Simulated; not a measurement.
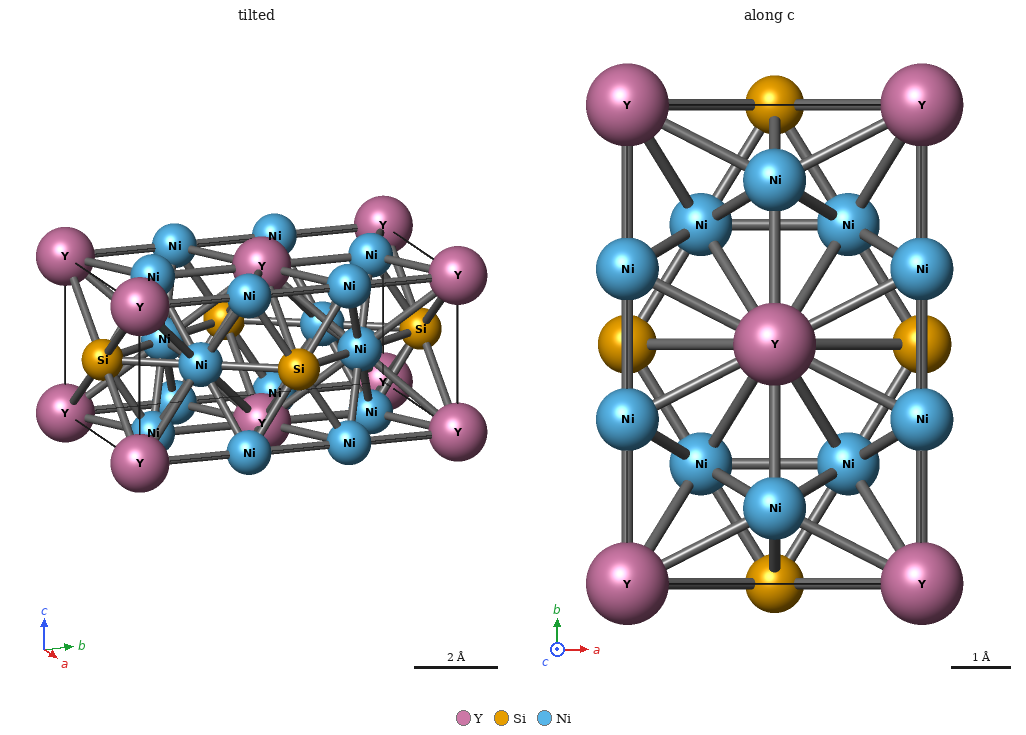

The crystal in a ball-and-stick representation, seen slightly off an axis and along the c axis. The parallelepiped is the conventional unit cell.

Cell: a = 5.07 Å, b = 8.25 Å, c = 3.93 Å, α = 90.00°, β = 90.00°, γ = 90.00°.

**Formula?**

YSiNi4. The cell holds 2 Y, 2 Si, 8 Ni, counting shared atoms by their share.

**What lattice type does the structure have?**

Base-centred orthorhombic.

**State the space group and its number.**

Cmmm (No. 65), with Y on 2a, Si on 2c, Ni on 4i and Ni on 4f.

**What is the topology of the bonding, in broad terms?**

The bonds build a three-dimensional framework.

The starting point was a structure listed in the Materials Project. The geometry comes from a coarse first relaxation with DFT PBE, scalar-relativistic, plane waves, PAW.

The PBE cell relaxation behind this (6 atoms in its input) needed 23 s of wall time on one thread of Intel Xeon at 2.7 GHz, with a peak memory of 0.45 GiB. The host was shared, so the time is rough. The program was a development build.
